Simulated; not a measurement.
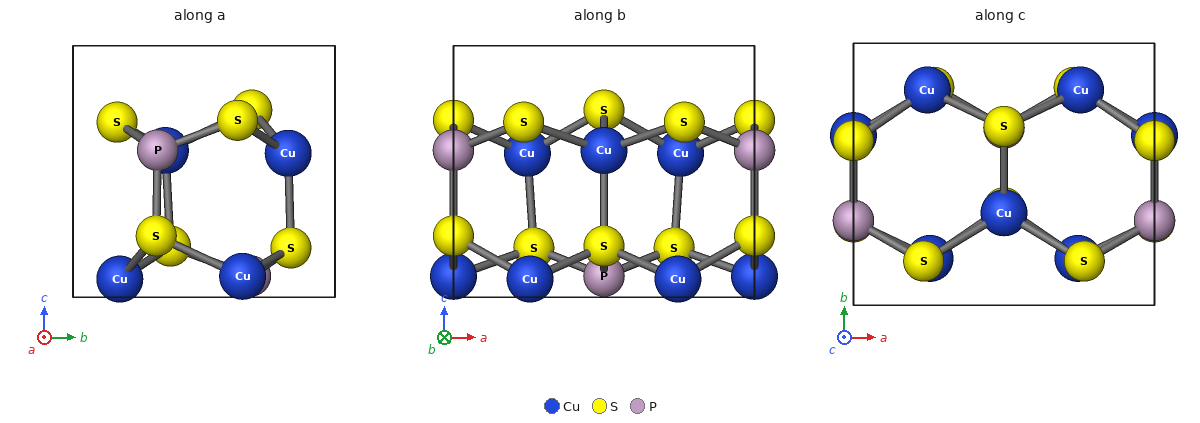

The image is a ball-and-stick drawing of a crystal, viewed along the a axis, along the b axis and along the c axis. The conventional unit cell is drawn as a box.

The cell is given by a = 7.22 Å, b = 6.29 Å, c = 6.04 Å, α = 90.00°, β = 90.00°, γ = 90.00°.

**Determine the stoichiometry.**

Cu$_{3}$PS$_{4}$. The cell holds 6 Cu, 2 P, 8 S, counting shared atoms by their share.

**To which atoms is each S bonded?**

Each S has three Cu and one P in a distorted tetrahedral arrangement (about 2.3 Å to Cu, 2.1 Å to P).

**What extended units do the bonds make?**

The bonds build a three-dimensional framework.

The model is a structure as deposited in the Crystallography Open Database, scaled to 97.8 % of the listed volume; its atoms and cell weren't optimised. It went into a calculation with the program.

Time and hardware: the run behind this (16 atoms in its input) took 6.2 min of wall time on one thread (processor not recorded). The program was a development build.
